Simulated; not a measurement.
Input of the run:

```
crystal:
  lattice:
    - [3.8109987816, 0.0, 0.0]
    - [-1.9054993908, 3.3004217586, 0.0]
    - [0.0, 0.0, 6.137]
  atoms:
    - { symbol: Sn, position: [0.0, 0.0, 0.0] }
    - { symbol: Se, position: [0.3333333333, 0.6666666667, 0.25] }
    - { symbol: Se, position: [0.6666666667, 0.3333333333, 0.75] }
kpoints:
  mp_grid: { grid: [7, 7, 4] }
  band_path:
    path:
      - [0.0, 0.0, 0.0]
      - [0.5, 0.0, 0.0]
      - [0.3333333333, 0.3333333333, 0.0]
      - [0.0, 0.0, 0.0]
      - [0.0, 0.0, 0.5]
      - [0.5, 0.0, 0.5]
      - [0.3333333333, 0.3333333333, 0.5]
      - [0.0, 0.0, 0.5]
      - [0.5, 0.0, 0.5]
    npoints: 8
scf:
  occupations: { method: fermi_dirac, width: 0.03 }
hamiltonian:
  xc: pbe
  pseudopotentials: { kind: all_electron, lapw: { basis_error: 0.001 } }
output:
  forces: true
  stress: true
  eigenvalues: true
  fatbands: true
  populations: true
  dos: { projected: true, de: 0.2, e_range: [-14, 8] }
```

Command:
```bash
dft run input.yaml --threads 1 --pin off --max-ram 3072MiB --backend cpu --events-out ev --progress --plain --runs-dir out
```

Predict the main features of the band structure and density of states. The path is Γ–M–K–Γ–A–L–H–A–L.

A semiconductor. The gap along this path is 0.82 eV and indirect, from the valence-band top between K and Γ to the conduction-band bottom at L; the smallest direct gap is 1.11 eV, at Γ. The top valence band spans 1.6 eV and the lowest conduction band 1.7 eV. The direct gaps are 1.11 eV at Γ, 2.94 eV at K and 2.90 eV at H. By projected weight, the top eV of the valence band is Se almost alone; the bottom eV of the conduction band is Se (65 %) and Sn (35 %).

The atoms aren't at rest in this cell (largest force 0.7 eV/Å), so the relaxed material can differ. The cell is at 5 GPa in this functional.

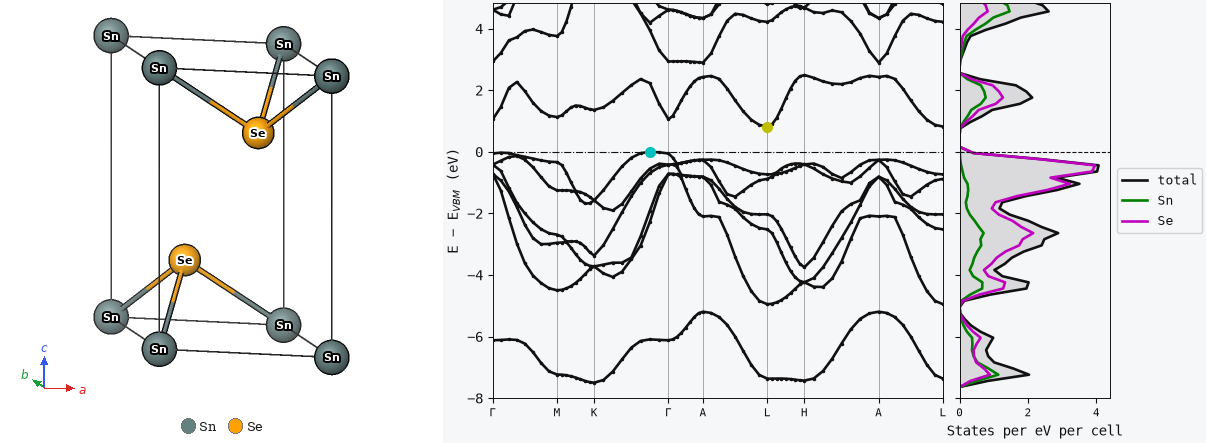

Band structure and density of states, beside the structure. Energies are counted from the top of the valence band. The path runs straight from each named point to the next. The partial curves are projected on atomic shells.

Run time: the run behind this (3 atoms in its input) took 58 s on one thread (processor not recorded). The program was a development build.
